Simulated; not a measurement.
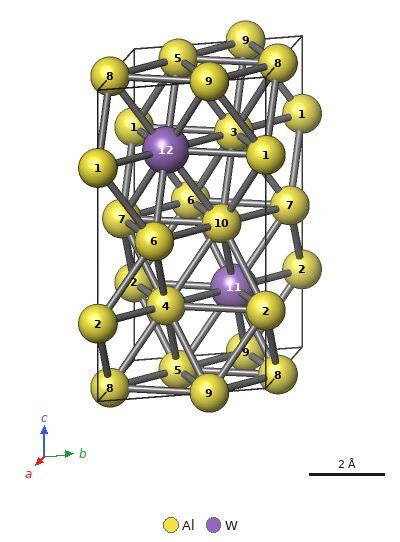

The starting structure (ball-and-stick view of the cell of the calculation, seen slightly off an axis; atoms are numbered from 1 in the order of the input). Near neighbours in the crystal (not all of them lie inside the picture): Al has 9 Al at 2.67 to 2.74 Å and 3 W at 2.74 Å; Al has 10 Al at 2.67 to 2.77 Å and 2 W at 2.67 Å; W has 12 Al at 2.67 to 2.74 Å.

Geometry relaxation of Al$_{5}$W (part 1 of 2)

The run: geometry relaxation of Al$_{5}$W (P6₃22, 12 atoms in the cell). Method and program: DFT PBE, scalar-relativistic, plane waves, PAW, no spin polarisation.

The structure derives from a Materials Project entry. It belongs to a series of runs on one base structure; here: volume × 0.91, shape and atoms relaxed. Figures and captions count atoms from 1; the log counts them from 0 in places.

The program's output
```
Engine: dft, x86_64-unknown-linux-gnu
Pseudopotentials: kind: paw
Pseudopotential: Al, paw, valence charge 3, recommended cutoff 420 eV (normal), Al.paw
Pseudopotential: W, paw, valence charge 14, recommended cutoff 420 eV (normal), W.paw
Functional definition: PBE
  parameter kappa = 0.804
  parameter beta = 0.06672455060314922
  exchange = pbe_x(kappa = kappa, mu = beta*pi^2/3)
  correlation = pbe_c(beta = beta)
Crystal: 12 atoms, lattice volume = 168.844 Å³
Basis set: ecut = 420 eV, 3287 PW (Γ), exchange–correlation on 64×64×120 points (8 copies of the dense FFT grid, shifted against one another)
Bands: 41, of which v1, the nominal top of the filled ones, is band 29 counted from 1 (28 counted from 0)
Symmetry: 12 space group operations
Space group: P6322 (ITA 182), of the structure as read, at distance tolerance 5.5e-5 Å
k-points: 36 of 324 (time reversal used)
Non-local potential: Al, projectors of the file, l = 0: 2, l = 1: 2, l = 2: 1
Non-local potential: W, projectors of the file, l = 0: 3, l = 1: 2, l = 2: 2, l = 3: 1
PAW form: soft (Blöchl's): semilocal exchange-correlation on the pseudo side does not see the compensation charge
PAW one-centre angular grid: Al, 110 points (default); XC on 64 Gauss nodes
PAW one-centre angular grid: W, 590 points (default); XC on 64 Gauss nodes
Initial density: superposition of atomic densities (neutral atoms: chi_scale 0, normalization atom), corrected by the library's trained network
Initial wavefunctions: pseudopotential atomic-orbital guess
Functional: x = pbe(κ = 0.804, μ = 0.2195149727645171), c = pbe(β = 0.06672455060314922)
SCF iter   1: F=—  HF=-26145.844030 eV  |F-HF|=—  |Δ(HF+E_count)|=         —  Δρ=3.21e-3  dr2=2.31e-2  ethr=1.77e-3  ⟨swp⟩=7.0  Hψ=7058  notcnv=0  defer=2
preconditioner: auto → Kerker (q_TF=auto, 2.283 Å⁻¹)  [metal: Δε(μ)=0.040 eV  Ē_g=6.833 eV  σ=0.100 eV  W_gap=0.22  n_scr=36 (ndim 8)  ℏωp=18.5 eV  f_vac=0.000  D(μ)=1.80/eV (n_scr^D=2)]
SCF iter   2: F=—  HF=-26145.843131 eV  |F-HF|=—  |Δ(HF+E_count)|=   8.99e-4  Δρ=1.79e-3  dr2=4.86e-3  ethr=3.99e-5  ⟨swp⟩=1.1  Hψ=1767  notcnv=0  defer=3
SCF iter   3: F=—  HF=-26145.843043 eV  |F-HF|=—  |Δ(HF+E_count)|=   8.84e-5  Δρ=3.49e-4  dr2=2.43e-4  ethr=8.38e-6  ⟨swp⟩=2.6  Hψ=1949  notcnv=0  defer=3
SCF iter   4: F=—  HF=-26145.843001 eV  |F-HF|=—  |Δ(HF+E_count)|=   4.18e-5  Δρ=5.24e-5  dr2=4.08e-6  ethr=4.18e-7  ⟨swp⟩=2.4  Hψ=1970  notcnv=0  defer=3
SCF iter   5: F=—  HF=-26145.842882 eV  |F-HF|=—  |Δ(HF+E_count)|=   1.19e-4  Δρ=7.87e-6  dr2=8.29e-8  ethr=1.72e-10  ⟨swp⟩=8.6  Hψ=7711  notcnv=0
SCF iter   6: F=-26145.842882 eV  HF=-26145.842882 eV  |F-HF|=1.30e-9  |Δ(HF+E_count)|=   8.72e-9  Δρ=1.43e-6  dr2=3.43e-9  ethr=1.43e-10  ⟨swp⟩=2.0  Hψ=4001  notcnv=0
SCF 1 converged in 6 iterations: F = -26145.842882 eV  dr2 = 3.43e-9
  greatest PAW one-centre occupation: 1.000 electrons in one spin orbital (limit 2), on the W atom at site 11 (counted from 0), in its partial waves of l = 0
relax step   1: F+E_penalty+E_count = -26145.84288199 eV  Δ(F+E_penalty+E_count) = +0.000e0 eV  max|allowed force component| = 4.950e-2 eV/Å  Δτ_max = 0.0000 Å  P = +14.564 GPa  Ω = 168.844 Å³  fix = [volume]  reactions: volume +14.564 GPa  (6 SCF iters, dr2 threshold 1.00e-7 eV, accepted)
Initial density: handed on by an earlier stage of this run
Initial wavefunctions: those handed on with the density
iter 1 solved again at ethr=6.70e-7 eV; its pass at ethr=3.10e-3 eV (dr2=3.88e-4 eV) is discarded
SCF iter   1: F=—  HF=-26145.843927 eV  |F-HF|=—  |Δ(HF+E_count)|=         —  Δρ=3.33e-4  dr2=4.44e-4  ethr=6.70e-7  ⟨swp⟩=2.0  Hψ=7071  notcnv=0
preconditioner: auto → Kerker (q_TF=auto, 2.283 Å⁻¹)  [metal: Δε(μ)=0.026 eV  Ē_g=6.834 eV  σ=0.100 eV  W_gap=0.15  n_scr=36 (ndim 8)  ℏωp=18.5 eV  f_vac=0.000  D(μ)=1.85/eV (n_scr^D=2)]
SCF iter   2: F=—  HF=-26145.843857 eV  |F-HF|=—  |Δ(HF+E_count)|=   7.08e-5  Δρ=1.87e-4  dr2=1.43e-4  ethr=6.70e-7  ⟨swp⟩=1.0  Hψ=1476  notcnv=0
SCF iter   3: F=—  HF=-26145.843700 eV  |F-HF|=—  |Δ(HF+E_count)|=   1.57e-4  Δρ=2.41e-5  dr2=2.16e-6  ethr=2.47e-7  ⟨swp⟩=2.2  Hψ=2000  notcnv=0
iter 4 did not close the SCF: its close was put off for the readings that it lacked (scf_convergence_deferred on its scf_iter line)
SCF iter   4: F=-26145.843699 eV  HF=-26145.843699 eV  |F-HF|=3.45e-8  |Δ(HF+E_count)|=   8.80e-7  Δρ=4.12e-6  dr2=4.44e-8  ethr=3.72e-9  ⟨swp⟩=2.0  Hψ=2131  notcnv=0
iter 5 did not close the SCF: its close was put off for the readings that it lacked (scf_convergence_deferred on its scf_iter line)
SCF iter   5: F=-26145.843699 eV  HF=-26145.843699 eV  |F-HF|=6.18e-10  |Δ(HF+E_count)|=   1.04e-8  Δρ=7.75e-7  dr2=1.05e-9  ethr=7.66e-11  ⟨swp⟩=2.3  Hψ=2002  notcnv=0
SCF iter   6: F=-26145.843699 eV  HF=-26145.843699 eV  |F-HF|=4.37e-11  |Δ(HF+E_count)|=  4.40e-10  Δρ=1.46e-7  dr2=5.28e-11  ethr=1.81e-12  ⟨swp⟩=1.3  Hψ=4049  notcnv=0
SCF 2 converged in 6 iterations: F = -26145.843699 eV  dr2 = 5.28e-11
  greatest PAW one-centre occupation: 1.000 electrons in one spin orbital (limit 2), on the W atom at site 10 (counted from 0), in its partial waves of l = 0
relax step   2: F+E_penalty+E_count = -26145.84369911 eV  Δ(F+E_penalty+E_count) = -8.171e-4 eV  max|allowed force component| = 7.220e-4 eV/Å  Δτ_max = 0.0042 Å  P = +14.512 GPa  Ω = 168.844 Å³  energy of the carried Pulay correction = +2.593e-17 eV  fix = [volume]  reactions: volume +14.512 GPa  (6 SCF iters, dr2 threshold 1.81e-7 eV, accepted)
Initial wavefunctions: pseudopotential atomic-orbital guess (no wavefunctions were taken with the density)
iter 1 solved again at ethr=4.27e-7 eV; its pass at ethr=3.10e-3 eV (dr2=2.48e-4 eV) is discarded
SCF iter   1: F=—  HF=-26145.843784 eV  |F-HF|=—  |Δ(HF+E_count)|=         —  Δρ=4.36e-6  dr2=2.57e-8  ethr=4.27e-7  ⟨swp⟩=2.8  Hψ=10177  notcnv=0
eigensolver tolerance schedule: the retry pair's looser diagonalisation over-reported the residual by 9639.72 of it (diagonalisation noise at an unbounded share of the residual, at the tolerance the schedule requests for it); recorded, not acted on — ethr = c·dr2/N_el stays at c = 1.0e-1
preconditioner: auto → Kerker (q_TF=auto, 2.283 Å⁻¹)  [metal: Δε(μ)=0.025 eV  Ē_g=6.834 eV  σ=0.100 eV  W_gap=0.14  n_scr=36 (ndim 8)  ℏωp=18.5 eV  f_vac=0.000  D(μ)=1.84/eV (n_scr^D=2)]
SCF iter   2: F=—  HF=-26145.843681 eV  |F-HF|=—  |Δ(HF+E_count)|=   1.03e-4  Δρ=1.95e-6  dr2=4.10e-9  ethr=4.43e-11  ⟨swp⟩=3.1  Hψ=3295  notcnv=0
SCF iter   3: F=—  HF=-26145.843681 eV  |F-HF|=—  |Δ(HF+E_count)|=  7.28e-10  Δρ=1.40e-6  dr2=2.09e-9  ethr=7.07e-12  ⟨swp⟩=1.0  Hψ=1476  notcnv=0
iter 4 did not close the SCF: its close was put off for the readings that it lacked (scf_convergence_deferred on its scf_iter line)
SCF iter   4: F=-26145.843681 eV  HF=-26145.843681 eV  |F-HF|=2.18e-11  |Δ(HF+E_count)|=  7.13e-10  Δρ=1.73e-7  dr2=5.17e-11  ethr=3.60e-12  ⟨swp⟩=2.2  Hψ=2219  notcnv=0
iter 5 did not close the SCF: its close was put off for the readings that it lacked (scf_convergence_deferred on its scf_iter line)
SCF iter   5: F=-26145.843681 eV  HF=-26145.843681 eV  |F-HF|=3.64e-12  |Δ(HF+E_count)|=  7.28e-12  Δρ=7.24e-8  dr2=9.52e-12  ethr=1.00e-12  ⟨swp⟩=1.0  Hψ=1476  notcnv=0
iter 6 did not close the SCF: its close was put off for the readings that it lacked (scf_convergence_deferred on its scf_iter line)
SCF iter   6: F=-26145.843681 eV  HF=-26145.843681 eV  |F-HF|=7.28e-12  |Δ(HF+E_count)|=  7.28e-12  Δρ=4.35e-8  dr2=3.04e-12  ethr=1.00e-12  ⟨swp⟩=1.0  Hψ=1476  notcnv=0
iter 7 did not close the SCF: its close was put off for the readings that it lacked (scf_convergence_deferred on its scf_iter line)
SCF iter   7: F=-26145.843681 eV  HF=-26145.843681 eV  |F-HF|=3.64e-12  |Δ(HF+E_count)|=  1.46e-11  Δρ=2.01e-8  dr2=6.21e-13  ethr=1.00e-12  ⟨swp⟩=1.0  Hψ=1476  notcnv=0
SCF iter   8: F=-26145.843681 eV  HF=-26145.843681 eV  |F-HF|=7.28e-12  |Δ(HF+E_count)|=    0.00e0  Δρ=1.06e-8  dr2=1.75e-13  ethr=1.00e-12  ⟨swp⟩=1.2  Hψ=3182  notcnv=0
SCF 3 converged in 8 iterations: F = -26145.843681 eV  dr2 = 1.75e-13
relax step   3: F+E_penalty+E_count = -26145.84368057 eV  Δ(F+E_penalty+E_count) = +1.854e-5 eV  max|allowed force component| = 7.167e-4 eV/Å  Δτ_max = 0.0000 Å  P = +14.512 GPa  Ω = 168.844 Å³  fix = [volume]  reactions: volume +14.512 GPa  stress off target by 9.44e-2 GPa on what of the cell is left free  SCF on the basis re-selected at this cell (its energy is not comparable with the rows above)  (8 SCF iters)
```

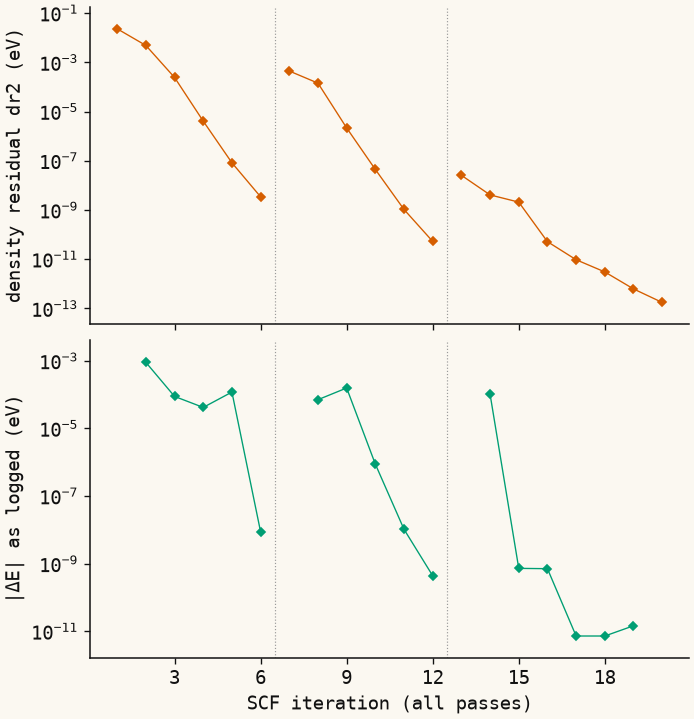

Convergence of the self-consistent field: density residual dr2 and size of the energy change against the SCF iteration. The dotted lines part the SCF passes of the relaxation: geometry steps, rejected trials and re-solves on a re-selected basis. The passes take 6, 6 and 8 iterations.

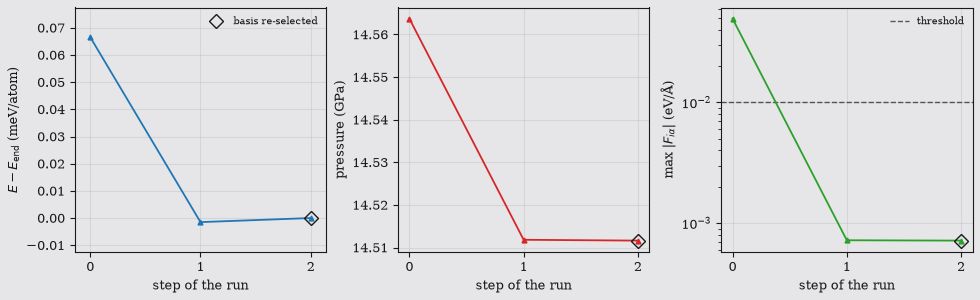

Progress of the relaxation, step by step (the first geometry is step 0 here and step 1 in the log). The largest moves relative to the cell, 0.004 Å, are those of Al5, Al6, Al7, Al8, Al9 and Al10. W stays in place. Among the contacts that change: Al5–Al8 2.768 → 2.759 Å. The space group stays P6_322 (No. 182). After 1 geometry step the energy has fallen by 0.1 meV per atom. Largest force component: 0.049 eV/Å at the start, 0.00072 eV/Å at the end. The pressure goes from 14.56 to 14.51 GPa. A last SCF at the same geometry on a re-selected plane-wave basis shifts the energy by +0.0 meV per atom. (Atoms are counted from 1 in the order of the input.)

```
basis re-selected at this cell: Δ(F+E_penalty+E_count) = +1.854e-5 eV, ΔP = -0.000 GPa vs the last step (what re-selecting the basis moved, of the pressure what is left beyond the Pulay correction that the steps carried, after the strain that the cell walked since its last selection, with what the two solves' SCF thresholds leave and, on support functions, any second-order correction that the steps lacked; it is no measure of the basis error at this ecutwfc). This SCF's stress stands 9.44e-2 GPa from its target on what of the cell is left free (relax.cell.stress_tol is 1.00e-1 GPa) and its largest allowed force component is 7.17e-4 eV/Å (relax.f_tol is 1.00e-2 eV/Å): within both
SCF converged after 8 iterations
Free energy (F): -26145.843681 eV
Harris-Foulkes:  -26145.843681 eV  (|F-HF|=7.28e-12)
Internal energy: -26145.834462 eV  (E = F + TS)
E sigma→0 (E₀):  -26145.839071 eV
Entropy (-TS):   -0.009219 eV (-0.768 meV/atom)
Fermi energy:    12.107973 eV
--- Per-component energies (eV) ---
  E_band       = -221.406795
  E_kinetic    = 1161.326668
  E_local      = -2499.861820  (includes V_loc(G=0)·N_el)
  E_nonlocal   = 110.060715
  E_hartree    = 1041.656713
  E_xc         = -944.753268
  E_vxc        = -784.855010  (∫ρ·V_xc dr)
  E_paw        = -21803.214734  (= ΣΔE_a)
  E_vpaw       = -291.390622  (= ΣTr[D̂ρ^β])
  E_aug_tail   = -0.000141  (compensation charges beyond the density's cutoff)
  E_ewald      = -3211.048595
  E_smearing   = -0.009219  (= −TS)
  E_closure    = 0.000000  (closes the sum)
  Σ components = -26145.843681   (vs F -26145.843681, Δ=0.00e0)
```

The PBE fixed-volume relaxation behind this (12 atoms in its input) took 20 s on 2 threads of Intel Xeon 6975P-C (Granite Rapids). Launch command: `dft run input.yaml --threads 2 --pin off --max-ram 5120MiB --backend cpu --events-out ev --progress --plain --runs-dir out`. The host was shared, and the program was a development build.
